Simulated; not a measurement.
System: SiC, space group F-43m (No. 216).

The given structure:
```
CELL_PARAMETERS angstrom
2.17814 -2.17814 0.00000
2.17814 0.00000 -2.17814
8.71258 8.71258 8.71258
ATOMIC_POSITIONS crystal
Si 0.00000 0.00000 0.39580
Si 0.33333 0.33333 0.22913
Si 0.66667 0.66667 0.56247
Si 0.00000 0.00000 0.89580
Si 0.33333 0.33333 0.72913
Si 0.66667 0.66667 0.06247
C 0.66667 0.66667 0.43747
C 0.00000 0.00000 0.27080
C 0.33333 0.33333 0.60413
C 0.66667 0.66667 0.93747
C 0.00000 0.00000 0.77080
C 0.33333 0.33333 0.10413
```

Method: rigid opening of a crystal across a plane by lengthening cell vector c along the normal, one cut a cell, unrelaxed, by plane-wave density functional theory with PAW datasets, free energies less that of the undisturbed cell; scalar-relativistic. Level: r2SCAN, no spin polarisation.

wave cutoff 500 eV; k mesh 10×10×2; occupations Gaussian; smearing width 0.05 eV; k shift (0, 0, 0) (mesh steps); start relaxed; height of the cut 0 (fraction of cell vector c).

Describe the result: the separation energy against opening. The opening takes the values −0.30, −0.15, 0.00, 0.25, 0.50, 0.75, 1.00, 1.50, 2.00, 3.00, 4.50, 6.00 Å.

The energy levels off at about 9310 mJ/m², the work of separating the two rigid halves, or 4650 mJ/m² for each new face on average. The energy rises on both sides of the starting structure, which is therefore a minimum along this path. The separation energy is 2446.8 mJ/m² at opening −0.30 Å and 9306.1 mJ/m² at 6.00 Å; the lowest computed point is at opening 0.00 Å (0.0 mJ/m²), in a single well. The greatest sampled traction is 57.5 GPa.

```
opening (Å)  separation energy (mJ/m²)
      -0.30                     2446.8
      -0.15                      474.8
       0.00                        0.0
       0.25                      722.3
       0.50                     2083.4
       0.75                     3490.6
       1.00                     4750.2
       1.50                     6682.2
       2.00                     7911.0
       3.00                     9006.7
       4.50                     9277.2
       6.00                     9306.1
```

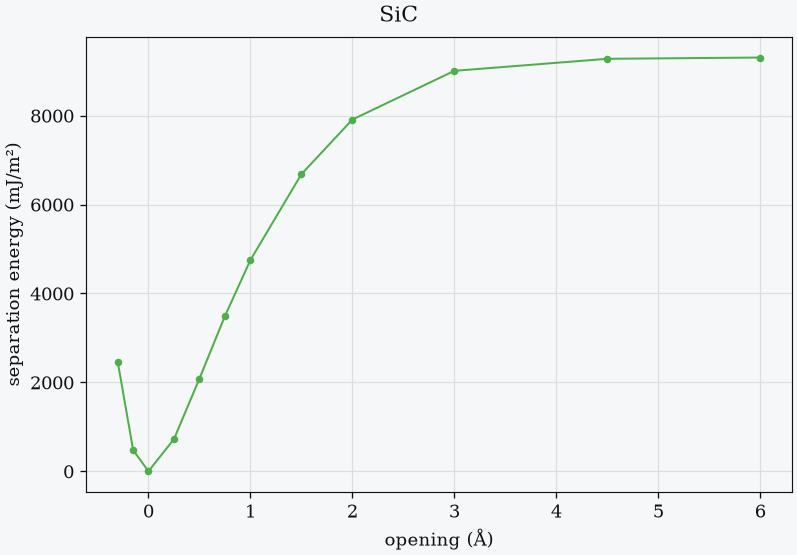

Caveats: gap closes along the scan on a mesh chosen for the insulator.

Time and hardware: 12 of the runs behind this (r2SCAN single point; inputs of 12 atoms) needed 8 to 34 s of wall time each (median 12 s), on 2 threads of virtual AMD Turin (Zen 5). Launch command: `dft run input.yaml --threads 2 --pin off --max-ram 5120MiB --backend cpu --events-out ev --progress --plain --runs-dir out`. The hosts were shared with other jobs. The program was a development build.
